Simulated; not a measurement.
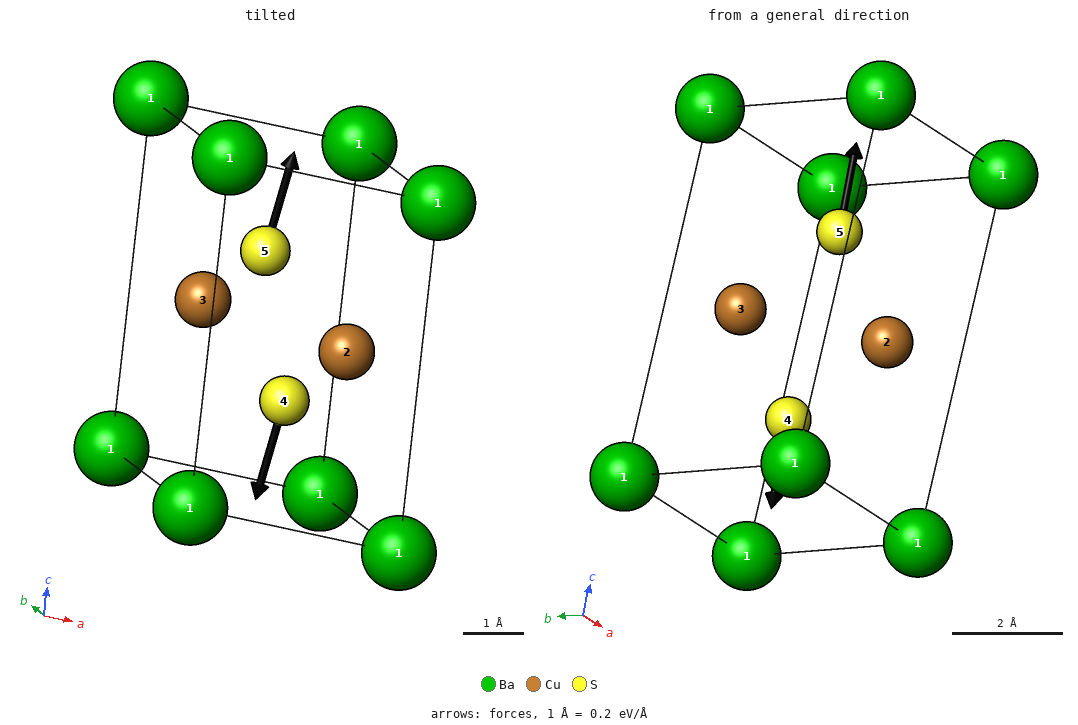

A spheres-only rendering, viewed slightly off an axis and from a general direction. Lines trace the edges of the cell (the run's own, in a reduced setting). The arrows are the computed forces on the atoms.

System: BaCu$_{2}$S$_{2}$. Level of theory and settings: unnamed code, DFT, HSE06, plane waves, PAW, a kinetic-energy cutoff of 420 eV, k-points about 0.38 Å⁻¹ apart, no spin polarisation.

Question: Do the forces show a relaxed structure?

Answer: No. The atoms still feel forces of up to about 0.27 eV/Å, far above a usual threshold of 0.01 to 0.03 eV/Å.

Question: Which atom feels the largest force?

Answer: S4 and S5, about 0.27 eV/Å.

Its origin is a structure listed in the Materials Project. Earlier steps of the study, as a rule a relaxation of our own, may have changed the cell and positions, so they can lie some per cent off the listed ones. It was run through an electronic-structure code as a DFT input.

The HSE06 single point behind this (5 atoms in its input) took 4.9 min of wall time on 4 threads of Arm Neoverse V1, with a peak memory of 4.6 GiB. The host was shared, and the program was a development build.
